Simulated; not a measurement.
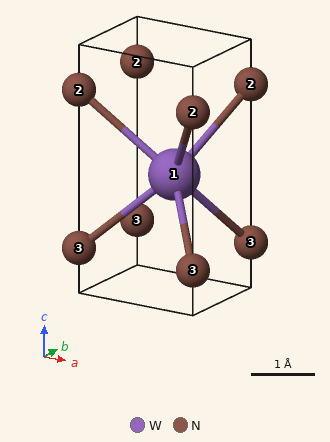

The structure (ball-and-stick view of the cell of the calculation, seen slightly off an axis; atoms are numbered from 1 in the order of the input).

# WN$_{2}$: single-point calculation

- system: WN$_{2}$ (P-6m2, 3 atoms in the cell)
- method: DFT PBE, scalar-relativistic, plane waves, PAW, no spin polarisation

The structure derives from a Materials Project entry. Figures and captions count atoms from 1; the log counts them from 0 in places.

Input file:
```yaml
crystal:
  lattice:
    - [2.8024, 0.0, 0.0]
    - [-1.4012, 2.4269495916, 0.0]
    - [0.0, 0.0, 4.0378]
  atoms:
    - { symbol: W, position: [0.6666666667, 0.3333333333, 0.5] }
    - { symbol: "N", position: [1.0, 0.0, 0.8182524167] }
    - { symbol: "N", position: [1.0, 0.0, 0.1817475833] }
basis:
  ecutwfc: 520.0
kpoints:
  mp_grid: { grid: [12, 12, 8] }
hamiltonian:
  xc: pbe
scf:
  occupations: { method: gaussian, width: 0.05 }
output:
  forces: true
  stress: true
  eigenvalues: true
  write_density: true
  write_potential: true
  elf: true
  volumetric_format: npy
```

Machine: 1 thread of Intel Xeon (Granite Rapids), 16 GiB of memory available, shared host.

Launched with:
```bash
dft run input.yaml --threads 1 --pin off --max-ram 2048MiB --backend cpu --events-out ev --progress --plain --runs-dir out
```

Output:
```
Engine: dft, x86_64-unknown-linux-gnu
Pseudopotentials: kind: paw
Pseudopotential: W, paw, valence charge 14, recommended cutoff 420 eV (normal), W.paw
Pseudopotential: N, paw, valence charge 5, recommended cutoff 420 eV (normal), N.paw
Functional definition: PBE
  parameter kappa = 0.804
  parameter beta = 0.06672455060314922
  exchange = pbe_x(kappa = kappa, mu = beta*pi^2/3)
  correlation = pbe_c(beta = beta)
Crystal: 3 atoms, lattice volume = 27.462 Å³
Basis set: ecut = 520 eV, 723 PW (Γ), exchange–correlation on 48×48×64 points (8 copies of the dense FFT grid, shifted against one another)
Bands: 16, of which v1, the nominal top of the filled ones, is band 12 counted from 1 (11 counted from 0)
Symmetry: 12 space group operations
Space group: P-6m2 (ITA 187), of the structure as read, at distance tolerance 3.0e-5 Å
k-points: 95 of 1152 (time reversal used)
Non-local potential: W, projectors of the file, l = 0: 3, l = 1: 2, l = 2: 2, l = 3: 1
Non-local potential: N, projectors of the file, l = 0: 2, l = 1: 2, l = 2: 1
PAW form: soft (Blöchl's): semilocal exchange-correlation on the pseudo side does not see the compensation charge
PAW one-centre angular grid: W, 590 points (default); XC on 64 Gauss nodes
PAW one-centre angular grid: N, 110 points (default); XC on 64 Gauss nodes
Initial density: superposition of atomic densities (neutral atoms: chi_scale 0, normalization atom), corrected by the library's trained network
Initial wavefunctions: pseudopotential atomic-orbital guess
Functional: x = pbe(κ = 0.804, μ = 0.2195149727645171), c = pbe(β = 0.06672455060314922)
SCF iter   1: F=—  HF=-11153.344142 eV  |F-HF|=—  |Δ(HF+E_count)|=         —  Δρ=1.33e-2  dr2=3.88e-2  ethr=1.77e-3  ⟨swp⟩=6.0  Hψ=8284  notcnv=0
preconditioner: auto → none  [insulator: Δε(μ)=0.627 eV  Ē_g=12.061 eV  σ=0.050 eV  W_gap=1.00  n_scr=8 (ndim 8)  ℏωp=28.3 eV  f_vac=0.000  D(μ)=0.00/eV (n_scr^D=0)  ε∞_Penn≈6.5]
SCF iter   2: F=—  HF=-11153.339756 eV  |F-HF|=—  |Δ(HF+E_count)|=   4.39e-3  Δρ=5.60e-3  dr2=4.73e-3  ethr=1.62e-4  ⟨swp⟩=2.0  Hψ=2521  notcnv=0
SCF iter   3: F=—  HF=-11153.340017 eV  |F-HF|=—  |Δ(HF+E_count)|=   2.62e-4  Δρ=8.61e-4  dr2=9.75e-5  ethr=1.97e-5  ⟨swp⟩=2.0  Hψ=1962  notcnv=0
SCF iter   4: F=—  HF=-11153.340070 eV  |F-HF|=—  |Δ(HF+E_count)|=   5.27e-5  Δρ=1.85e-4  dr2=2.43e-6  ethr=4.06e-7  ⟨swp⟩=2.2  Hψ=2362  notcnv=0
iter 5 did not close the SCF: its close was put off for the readings that it lacked (scf_convergence_deferred on its scf_iter line)
SCF iter   5: F=-11153.340074 eV  HF=-11153.340074 eV  |F-HF|=4.62e-8  |Δ(HF+E_count)|=   3.97e-6  Δρ=2.96e-5  dr2=5.98e-8  ethr=1.01e-8  ⟨swp⟩=2.1  Hψ=2502  notcnv=0
SCF iter   6: F=-11153.340074 eV  HF=-11153.340074 eV  |F-HF|=2.95e-10  |Δ(HF+E_count)|=   5.77e-8  Δρ=2.34e-6  dr2=8.02e-10  ethr=2.49e-10  ⟨swp⟩=7.2  Hψ=10124  notcnv=0
SCF 1 converged in 6 iterations: F = -11153.340074 eV  dr2 = 8.02e-10
  greatest PAW one-centre occupation: 1.000 electrons in one spin orbital (limit 2), on the W atom at site 0 (counted from 0), in its partial waves of l = 0
SCF converged after 6 iterations
Free energy (F): -11153.340074 eV
Harris-Foulkes:  -11153.340074 eV  (|F-HF|=2.95e-10)
Internal energy: -11153.340074 eV  (E = F + TS)
E sigma→0 (E₀):  -11153.340074 eV
Fermi energy:    18.859666 eV
--- Per-component energies (eV) ---
  E_band       = -66.744865
  E_kinetic    = 718.710710
  E_local      = -1033.432834  (includes V_loc(G=0)·N_el)
  E_nonlocal   = 90.432239
  E_hartree    = 357.201320
  E_xc         = -388.607043
  E_vxc        = -393.605668  (∫ρ·V_xc dr)
  E_paw        = -8817.048594  (= ΣΔE_a)
  E_vpaw       = -163.251547  (= ΣTr[D̂ρ^β])
  E_aug_tail   = -0.000008  (compensation charges beyond the density's cutoff)
  E_ewald      = -2080.595864
  E_smearing   = -0.000000  (= −TS)
  E_closure    = -0.000000  (closes the sum)
  Σ components = -11153.340074   (vs F -11153.340074, Δ=0.00e0)
--- Forces (eV/Å), atoms counted from 1 ---
  atom   1  W      0.00000000    -0.00000000     0.00000000
  atom   2  N      0.00000000    -0.00000000     1.16638518
  atom   3  N      0.00000000    -0.00000000    -1.16638518
  max |Σ_I F_I| component: 9.81e-16 eV/Å
--- Stress (GPa, compression-positive) ---
       33.940126      -0.000000       0.000000
        0.000000      33.940126       0.000000
        0.000000       0.000000     -15.925902
  P = ⅓ Tr σ = 17.3181 GPa (173.181 kbar)
--- Band table (eV; the first three rows and the last of 95) ---
  k-point 0: bands = ["-56.1296", "-20.4654", "-20.0209", "-20.0209", "-1.9385", "6.0398", "7.2384", "12.9138", "12.9138", "16.5564", "16.5564", "17.1448", "19.9287", "19.9287", "22.9042", "23.0544"]
  k-point 1: bands = ["-56.1296", "-20.4700", "-20.0208", "-20.0208", "-1.8135", "5.0304", "8.3419", "12.9949", "12.9949", "16.2403", "16.2403", "16.9047", "20.2514", "20.2514", "22.9797", "22.9938"]
  k-point 2: bands = ["-56.1295", "-20.4809", "-20.0204", "-20.0204", "-1.4673", "3.7456", "9.9233", "13.2360", "13.2360", "15.5635", "15.5635", "16.1746", "20.8890", "20.8890", "22.8749", "22.8749"]
  k-point 94: bands = ["-56.0185", "-20.9276", "-20.7937", "-20.2049", "-0.1992", "5.0570", "9.6548", "10.7045", "12.6316", "14.3754", "14.6282", "18.5563", "19.3558", "20.9588", "22.7851", "24.9769"]
```

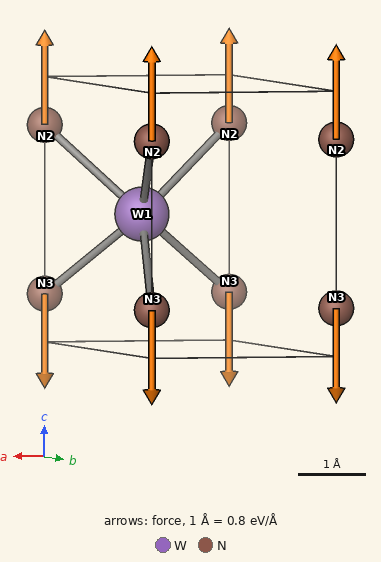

Forces on the atoms as orange arrows (ball-and-stick view of the cell of the calculation, seen at an oblique angle; atoms are numbered from 1 in the order of the input). The largest act on N2, N3 (1.17 eV/Å). The geometry is not a stationary point of this energy.

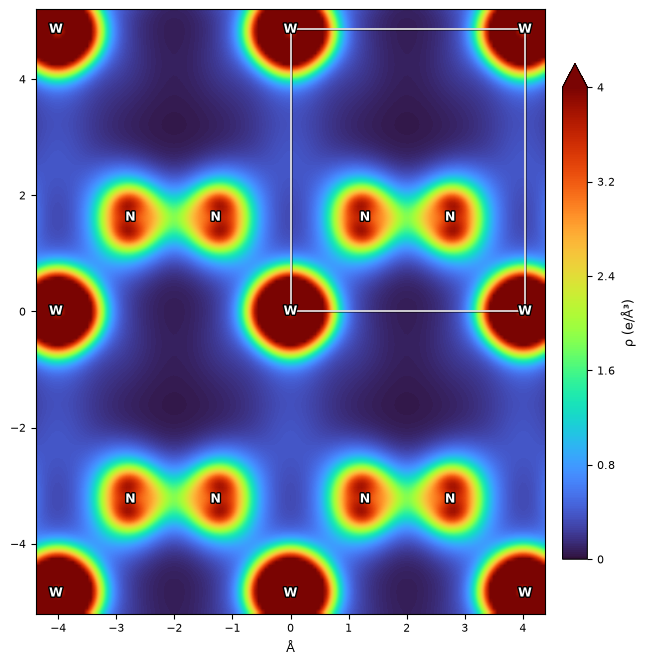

Valence charge density (pseudo) on the (110) plane of the conventional cell. Atoms in the plane: W and N. N–N (1.47 Å): ρ is about 1.9 e/Å³ halfway. W–N (2.07 Å): ρ is about 0.84 e/Å³ halfway. Away from the nuclei the density in this plane falls to 0.04 e/Å³ at its lowest. In a PAW calculation such maps are meaningful between the atoms, not at the nuclei.

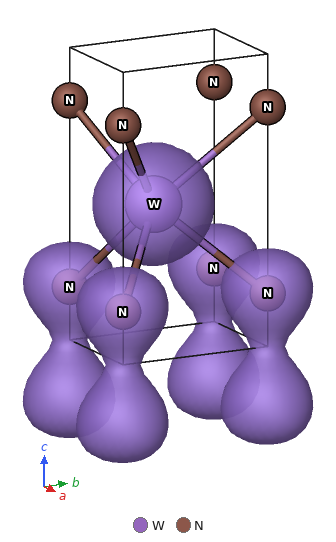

Isosurface of the valence electron density at 1.5 e/Å³ (purple), seen slightly off an axis. Sticks mark near contacts. The outline is the cell set on symmetry axes. At this value the density breaks into separate islands; it holds about 55 % of the electrons treated as valence (semicore included). It is pinched off along the W–N (2.07 Å) and W–W (2.80 Å) contacts. On the grid the lowest density along these lines, outside the cores, is 1.9 e/Å³ (N–N, 1.47 Å), 0.82 e/Å³ (W–N, 2.07 Å) and 0.38 e/Å³ (W–W, 2.80 Å).

Results in brief:

| quantity | value |
| --- | --- |
| outcome | converged |
| space group (tolerance 0.01 Å) | P-6m2 (187) |
| electrons treated | 24 |
| free energy | −11153.3401 eV |
| Fermi energy | 18.860 eV |
| gap on the k-point mesh | 0.61 eV |
| pressure | 17.32 GPa |
| largest force (length of the vector) | 1.166 eV/Å |
| wall time | 3.1 s |
| peak memory | 0.42 GiB |

Notes:

Spin–orbit coupling is left out, which matters for W.
